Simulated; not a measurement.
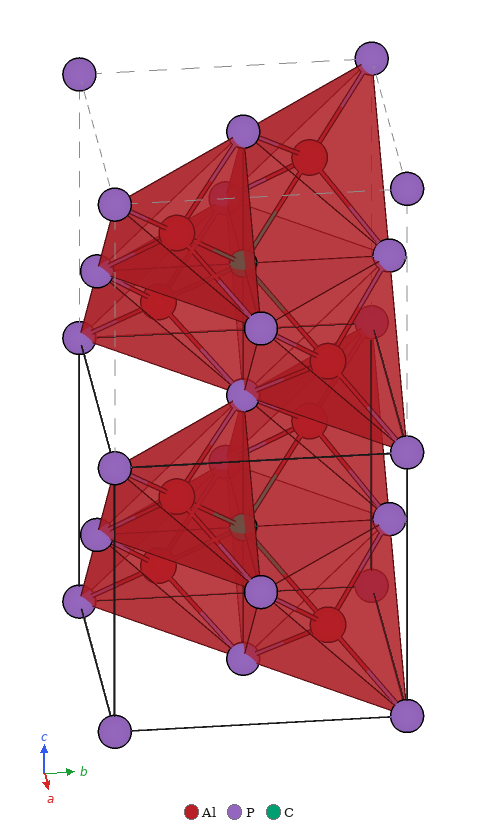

The figure gives a polyhedral picture of the atoms, viewed from a general direction. The structure is repeated 1×1×2 times; solid lines mark one conventional unit cell. Cell: a = 5.507 Å, b = 5.507 Å, c = 5.507 Å, α = 90.00°, β = 90.00°, γ = 90.00°.

Chemical formula Al₄P₄C. The atoms follow space group P-43m (No. 215); the Bravais lattice is primitive cubic. There are 9 atoms in the cell: 4 Al, 4 P, 1 C. Each Al has four P and one C (about 2.3 to 2.4 Å to P, 2.5 Å to C). The neighbours of P are four Al in a tetrahedral arrangement at about 2.3 to 2.4 Å. Each C atom is coordinated by four Al in a tetrahedral arrangement at about 2.5 Å. The bonds build a three-dimensional framework.

Provenance: a structure listed in the Materials Project, repeated into a supercell with a point defect put in. The atoms were relaxed in a fixed cell with the program, DFT PBE, scalar-relativistic, plane waves, PAW.

Run time: the PBE relaxation behind this (9 atoms in its input) took 2.7 s (wall time) on 4 threads of Arm Neoverse V2, with a peak memory of 0.4 GiB. The host was shared with other jobs. The program was a development build.
